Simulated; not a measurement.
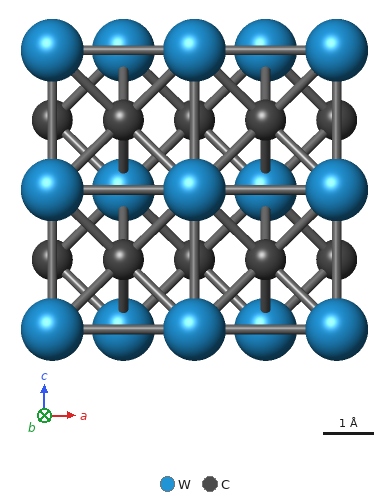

Starting frame of a dynamics run of a 16-atom cell of WC (set up in P-6m2). The cell was cut from the crystal with space group P-6m2. Style: ball-and-stick. Shown: the simulation cell, along the b axis. Bonds to atoms that aren't drawn are left out.

Method: DFT PBE, scalar-relativistic, plane waves, PAW.

The input:
```yaml
accuracy: low
crystal:
  lattice:
    - [-2.900765, -5.024272, 0.0]
    - [4.351147, -2.512136, 0.0]
    - [0.0, 0.0, 5.694056]
  atoms:
    - { symbol: W, position: [0.75, 0.5, 0.0] }
    - { symbol: C, position: [0.5, 0.6666667, 0.25] }
    - { symbol: W, position: [0.75, 0.5, 0.5] }
    - { symbol: C, position: [0.5, 0.6666667, 0.75] }
    - { symbol: W, position: [0.5, 0.0, 0.0] }
    - { symbol: C, position: [0.25, 0.1666667, 0.25] }
    - { symbol: W, position: [0.5, 0.0, 0.5] }
    - { symbol: C, position: [0.25, 0.1666667, 0.75] }
    - { symbol: W, position: [0.25, 0.5, 0.0] }
    - { symbol: C, position: [0.0, 0.6666667, 0.25] }
    - { symbol: W, position: [0.25, 0.5, 0.5] }
    - { symbol: C, position: [0.0, 0.6666667, 0.75] }
    - { symbol: W, position: [0.0, 0.0, 0.0] }
    - { symbol: C, position: [0.75, 0.1666667, 0.25] }
    - { symbol: W, position: [0.0, 0.0, 0.5] }
    - { symbol: C, position: [0.75, 0.1666667, 0.75] }
basis:
  ecutwfc: 420.0
kpoints:
  mp_grid: { grid: [2, 2, 2] }
hamiltonian:
  xc: pbe
scf:
  occupations: { method: fermi_dirac, width: 0.17 }
  lower_state_search: "off"
md:
  timestep: 1.5
  n_steps: 200
  ensemble: nvt_langevin
  temperature: 2000.0
  initial_velocities: maxwell_boltzmann
  seed: 781267
  friction: 0.02
```

Launched with:
```bash
dft run input.yaml --threads 1 --pin off --max-ram 3072MiB --backend cpu --events-out ev --progress --plain --runs-dir out
```

Predict how the run goes.

Answer. The mean temperature in the second half is 1841 K (standard deviation 411 K). The potential energy in the second half lies on average 225 meV per atom above the first frame. In the second half of the run the atoms are, in the root-mean-square, this far from where they began (common drift taken out): C 0.18 Å, W 0.13 Å. That is small against the typical shortest distance between atoms in the first frame, about 2.2 Å: the atoms vibrate about their sites and the arrangement holds.

Along the run (each row but the first and the last is the mean over the interval that it begins):

| time (fs) | potential energy (meV/atom) | T (K) |
| --- | --- | --- |
| 0.0 | 0.0 | 1875 |
| 30.0 | 198.0 | 1443 |
| 60.0 | 163.4 | 1944 |
| 90.0 | 179.3 | 1376 |
| 120.0 | 231.3 | 1541 |
| 150.0 | 242.3 | 1579 |
| 180.0 | 207.2 | 2074 |
| 210.0 | 217.5 | 2234 |
| 240.0 | 231.6 | 1613 |
| 270.0 | 224.8 | 1735 |
| 300.0 | 239.9 | 1231 |

The paths of the atoms, magnified 2 times:

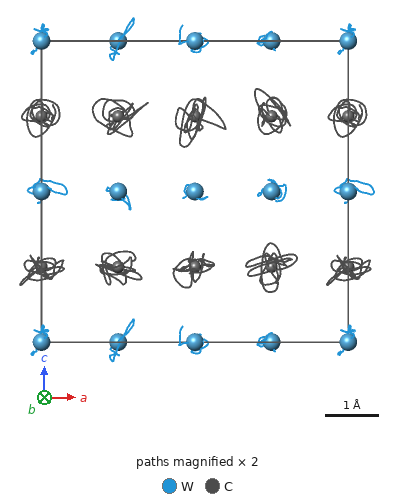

Limits of the set-up: the k-point mesh may be coarse for a cell with partly filled bands; the program's low-accuracy preset was used.

Cost: 11 min on 1 thread of Intel(R) Xeon(R) Platinum 8488C (Sapphire Rapids), on a shared host, peak memory 0.66 GiB.
